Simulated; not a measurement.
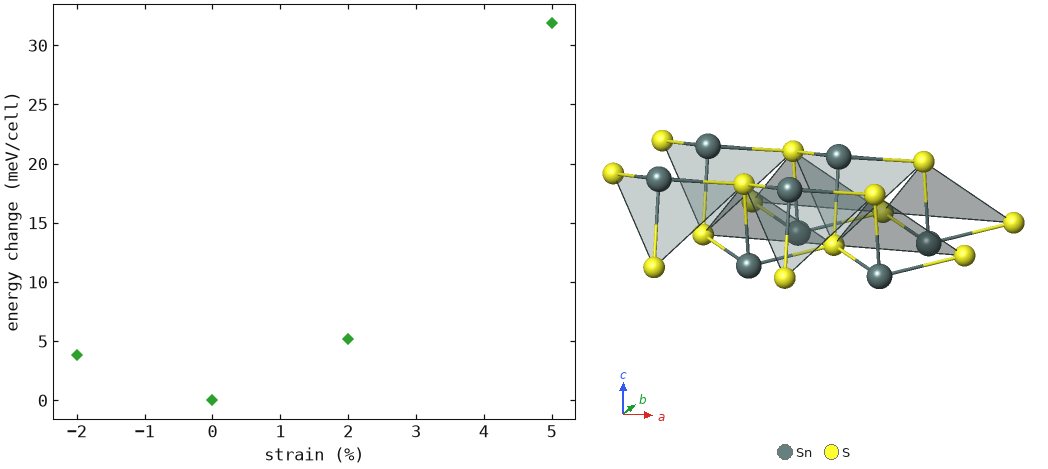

The figure shows the energy change against strain for SnS (a slab or sheet, periodic in two directions). The slab (repeated in the plane, vacuum cut away) is drawn beside the plot.

The given structure:
```xyz
4
Lattice="4.0537 0.0000 0.0000 0.0000 4.3815 0.0000 0.0000 0.0000 31.8697" Properties=species:S:1:pos:R:3 pbc="T T T"
Sn    3.0403    2.7051   14.4615
S     1.0134    0.0833   14.8481
S     3.0403    2.2741   17.0216
Sn    1.0134    0.5144   17.4082
```

Method: a free-standing sheet under strain in its plane, atoms relaxed at each strain, energy counts from the given unstrained cell, the sheet is isolated along c, plane waves with PAW datasets, Γ-centred k mesh. Level: PBE with D3(BJ), no spin polarisation.

| setting | value |
| --- | --- |
| wave cutoff | 420 eV |
| k mesh | 8×6×1 |
| occupations | Gaussian |
| smearing width | 0.02 eV |
| boundary | isolated |
| strain kind | along y |

### Does the undistorted structure sit at the bottom of the curve?

Yes: the energy rises on both sides of the starting structure, which is therefore a minimum along this path.

Wall time of the runs with 4 atoms in the input: PBE+D3(BJ) relaxation (3 runs), 64 to 72 s each; PBE+D3(BJ) cell relaxation, 1.7 min. They ran on 2 threads of AMD EPYC 7R43 (Zen 3). The times give a sense of scale, and aren't a controlled comparison. The hosts were shared with other jobs. The program was a development build.
